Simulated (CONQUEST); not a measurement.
# Run report: Cl, single-point calculation

Cl (8 atoms in the cell), computed with Kohn-Sham DFT of a periodic cell, PBEsol, PseudoDojo NC PBEsol, no spin polarisation (CONQUEST 1.3).

The structure derives from an entry of the Crystallography Open Database.

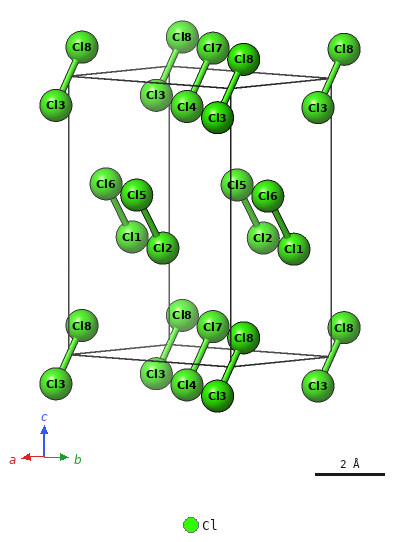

*The structure (ball-and-stick view of the cell of the calculation, seen at an oblique angle; atoms are numbered from 1 in the order of the input). An atom can appear more than once, as a periodic image.*

### Summary

```json
{"quantity": "outcome", "value": "converged"}
{"quantity": "space group (tolerance 0.01 Å)", "value": "Cmce (64)"}
{"quantity": "electrons treated", "value": "56"}
{"quantity": "free energy", "value": "−3558.6861 eV"}
{"quantity": "gap on the k-point mesh", "value": "2.42 eV"}
{"quantity": "pressure", "value": "−0.81 GPa"}
{"quantity": "largest force (length of the vector)", "value": "0.426 eV/Å"}
{"quantity": "hardware", "value": "1 thread of Intel Xeon @ 2.50GHz (Skylake/Cascade Lake), 16 GiB of memory available, shared host"}
{"quantity": "wall time", "value": "44 s"}
{"quantity": "peak memory", "value": "0.57 GiB"}
```

### Input
```
IO.Title Cl
IO.Coordinates coords.dat
IO.FractionalAtomicCoords T
IO.Iprint 2
IO.Iprint_init 1
General.NumberOfSpecies 1
General.PseudopotentialType hamann
AtomMove.TypeOfRun static
AtomMove.FullStress T
Grid.GridCutoff 120
DM.SolutionMethod diagon
Diag.MPMesh T
Diag.GammaCentred T
Diag.MPMeshX 6
Diag.MPMeshY 4
Diag.MPMeshZ 4
Diag.kT 0.00183747
minE.SCTolerance 1e-6
SC.MaxIters 100
IO.AtomChargeOutput T
IO.DumpChargeDensity T
IO.DumpESPot T
%block ChemicalSpeciesLabel
1 35.450 Cl
%endblock
```

Launch command:
```bash
OMP_NUM_THREADS=1 Conquest
```

### What the program printed
```
Simulation cell dimensions:     8.5038 a0 x    11.8864 a0 x    15.5147 a0

      Atomic coordinates (a0)
         Atom         X         Y         Z  Species
            1    3.1464    0.0000    6.2059        1
            2    7.3983    5.9432    6.2059        1
            3    1.1055    0.0000   13.9632        1
            4    5.3574    5.9432   13.9632        1
            5    1.1055    5.9432    9.3088        1
            6    5.3574    0.0000    9.3088        1
            7    3.1464    5.9432    1.5515        1
            8    7.3983    0.0000    1.5515        1

         Monkhorst-Pack mesh:   6 x   4 x   4 gamma-centred
        This calculation includes non-local pseudopotentials,
         with a maximum core radius of      5.59066313

    Job title: Cl
    Job to be run: static calculation

    Ground state search:
      Support functions represented with PAO basis
      1:1 PAO to SF mapping
      Non-spin-polarised electrons
      Solving for the K matrix using diagonalisation
      Using Fermi-Dirac smearing

    Integration grid size:     48 x   60 x   80

    Integration grid spacing:  0.177 a0 x 0.198 a0 x 0.194 a0

    Number of species:  1
    --------------------------------------------------------
    |   #  mass (au)  Charge (e)  SF Rad (a0)  NSF  Label  |
    --------------------------------------------------------
    |   1     35.450       7.000        5.943   13  Cl     |
    --------------------------------------------------------
          SCF tolerance:                 0.00000100
          SCF iterations:               100

    LibXC version:  6. 2. 2
    Using the GGA functional Perdew, Burke & Ernzerhof SOL
    Using the GGA functional Perdew, Burke & Ernzerhof SOL

           radial cut-off to be used is taken to be max PAO cut-off radius for this species:    5.590663

           greatest ang. mom. for making density from PAOs:  2
    Minimum blocs/proc is     3600. Maximum blocs/proc is     3600
    set_atom_dens: In set_atomic_density, electrons :      56.000000000000
 matrix_size & matrix_size_padH =          104         104

    Screened ion int: energy:    -101.600565892827 Ha

    new_SC_potl: Starting.  Tolerance:  0.10000E-05

    PulayMixSC: Starting Pulay mixing, A_up =  0.500 A_dn =  0.500
    PulayMixSC: Spin non-polarised calculation.
          Harris-Foulkes Energy            :      -130.850990636514723 Ha
          (TS=0 as O(N) or entropic contribution is negligible)
          DFT Total Energy                 :      -130.759652577550014 Ha
          Total number of electrons        :        56.000000000000867
    PulayMixSC: Pulay iteration     1 residual:              0.38138E-02
          Harris-Foulkes Energy            :      -130.790468432721099 Ha
          (TS=0 as O(N) or entropic contribution is negligible)
          DFT Total Energy                 :      -130.777245532592730 Ha
          Total number of electrons        :        56.000022771724367
    PulayMixSC: Pulay iteration     2 residual:              0.16182E-02
          Harris-Foulkes Energy            :      -130.779527188423742 Ha
          (TS=0 as O(N) or entropic contribution is negligible)
          DFT Total Energy                 :      -130.779057971043216 Ha
          Total number of electrons        :        56.000040201903033
    PulayMixSC: Pulay iteration     3 residual:              0.22245E-03
          Harris-Foulkes Energy            :      -130.779301933712588 Ha
          (TS=0 as O(N) or entropic contribution is negligible)
          DFT Total Energy                 :      -130.779300756710256 Ha
          Total number of electrons        :        56.000043044436431
    PulayMixSC: Pulay iteration     4 residual:              0.40647E-04
          Harris-Foulkes Energy            :      -130.779301692078405 Ha
          (TS=0 as O(N) or entropic contribution is negligible)
          DFT Total Energy                 :      -130.779301839853957 Ha
          Total number of electrons        :        56.000044135973411
    PulayMixSC: Pulay iteration     5 residual:              0.13882E-04
          Harris-Foulkes Energy            :      -130.779301918327633 Ha
          (TS=0 as O(N) or entropic contribution is negligible)
          DFT Total Energy                 :      -130.779301914038427 Ha
          Total number of electrons        :        56.000044661511133
    PulayMixSC: Pulay iteration     6 residual:              0.17745E-05
          Harris-Foulkes Energy            :      -130.779301918145904 Ha
          (TS=0 as O(N) or entropic contribution is negligible)
          DFT Total Energy                 :      -130.779301918164180 Ha
          Total number of electrons        :        56.000044735538715
    PulayMixSC: Pulay iteration     7 residual:              0.18308E-06
    PulayMixSC: Reached SCF tolerance of  0.18308E-06 after      7 iterations
      | Number of electrons      =        56.000045
      |* band energy as 2Tr[K.H] =       -25.746261290380531 Ha
      |  screened ion-ion energy =      -101.600565892827447 Ha
      |  Ha correction           =         0.781498593594323 Ha
      |  XC correction           =        -4.213975946776872 Ha
      |* Harris-Foulkes energy   =      -130.779301918145904 Ha
      |* DFT total energy        =      -130.779301918164180 Ha
      |  estimated accuracy      =         0.000000000018275 Ha

    force: Forces on atoms (Ha/a0)
    force:  Atom   X              Y              Z
    force:     1  -0.0028420169   0.0000000000  -0.0077793753
    force:     2  -0.0028420169   0.0000000000  -0.0077793753
    force:     3   0.0028420169   0.0000000000  -0.0077793753
    force:     4   0.0028420169  -0.0000000000  -0.0077793753
    force:     5   0.0028420169   0.0000000000   0.0077793753
    force:     6   0.0028420169   0.0000000000   0.0077793753
    force:     7  -0.0028420169  -0.0000000000   0.0077793753
    force:     8  -0.0028420169   0.0000000000   0.0077793753

    force: Maximum force :        0.00777938(Ha/a0) on atom         1 in z direction
    force: Force Residual:        0.00828225 Ha/a0
    force: Total stress:          0.96089444     0.00000000     0.00000000 GPa
                             0.00000000     0.83172136     0.00000000
                             0.00000000     0.00000000     0.63207758
    force: Average pressure:     -0.80823113 GPa

    force: Finished force
    get_E_and_F: Change in energy during last step of electronic optimisation:  0.18173E-09

    BIBLIOGRAPHY: Please consider citing the following references in the conquest.bib file

    CONQUEST:         Bowler2002pt, Miyazaki2004, Nakata2020
    Basis:            Bowler2019
    DM:               Bowler:2006xr
    Pseudopotentials: Hamann2013, Bowler2019
    XC references from LibXC:
```

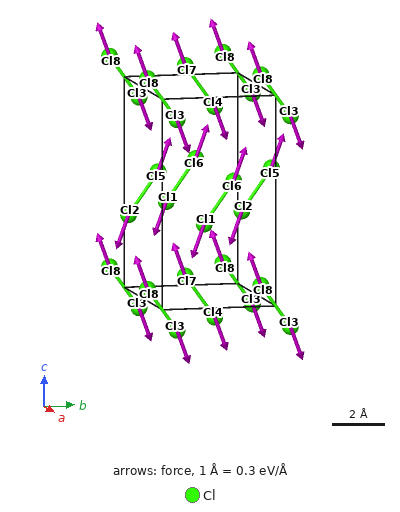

*Forces on the atoms as pink arrows (ball-and-stick view of the cell of the calculation, set on other vectors, seen slightly off an axis; atoms are numbered from 1 in the order of the input).*

The largest act on all 8 Cl atoms (0.43 eV/Å). The geometry is not a stationary point of this energy.
